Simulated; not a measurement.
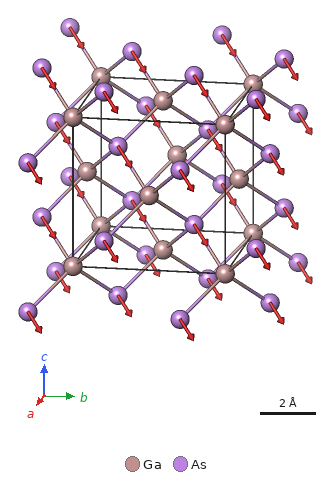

A scan of crystalline GaAs (F-43m): the whole As sublattice is shifted rigidly, towards the nearest copy of atom 1 (Ga) at 2.448 Å, all else fixed. The picture shows the reference cell. The red arrows give the direction of positive displacement. A ball-and-stick model of the conventional cell (4 times the calculation's cell), seen slightly off an axis. Lengths and directions refer to the drawn axes.

These are results of DFT PBE, scalar-relativistic, plane waves, PAW, not measurements. Settings: plane-wave cutoff 420 eV; k-point mesh 10 × 10 × 10; occupations gaussian; smearing width 0.05 eV; no spin polarisation. Energies (free energies at the smearing named) are counted from the cell as listed in its source, which wasn't relaxed.

Input file:
```yaml
crystal:
  lattice:
    - [0.0, 2.82685, 2.82685]
    - [2.82685, 0.0, 2.82685]
    - [2.82685, 2.82685, 0.0]
  atoms:
    - { symbol: Ga, position: [0.0, 0.0, 0.0] }
    - { symbol: As, position: [0.75, 0.75, 0.75] }
basis:
  ecutwfc: 420
kpoints:
  mp_grid: { grid: [10, 10, 10] }
hamiltonian:
  xc: pbe
scf:
  occupations: { method: gaussian, width: 0.05 }
output:
  forces: true
  stress: true
  eigenvalues: true
```

Launched with:
```bash
dft run input.yaml --threads 1 --pin off --max-ram 2560MiB --backend cpu --events-out ev --progress --plain --runs-dir out
```

### What energies does the calculation give (the displacement: −0.200, −0.150, −0.100, −0.050, 0.000, 0.050, 0.100, 0.150, 0.175, 0.200 Å)?

```csv
displacement (Å),ΔE (meV/cell)
−0.200,150.6
−0.150,90.0
−0.100,42.4
−0.050,11.2
0.000,0.0
0.050,12.5
0.100,52.8
0.150,125.2
0.175,175.0
0.200,234.8
```

The lowest computed point lies at the displacement 0.00 Å (0.0 meV/cell). The end points stand at 150.6 meV/cell (−0.20 Å) and 234.8 meV/cell (0.20 Å). A fit over the points gives a curvature at zero of about 9.5 eV/Å² per cell. The well is lopsided: at ±0.200 Å the energy is 1.6 times higher on the positive side. At the highest point the shortest interatomic distance is 2.25 Å, against 2.45 Å in the reference. The distortion takes the space group from F-43m to R3m.

The computed profile:

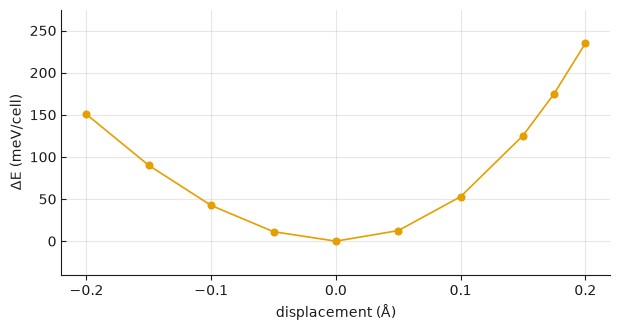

Time and hardware: 10 of the runs behind this (PBE single point; inputs of 2 atoms) needed 4.1 to 9.7 s of wall time each (median 6.8 s), on one thread of Arm Neoverse V1 or Intel Xeon Platinum 8259CL (Skylake/Cascade Lake). The hosts were shared, so the times are rough. The program was a development build.
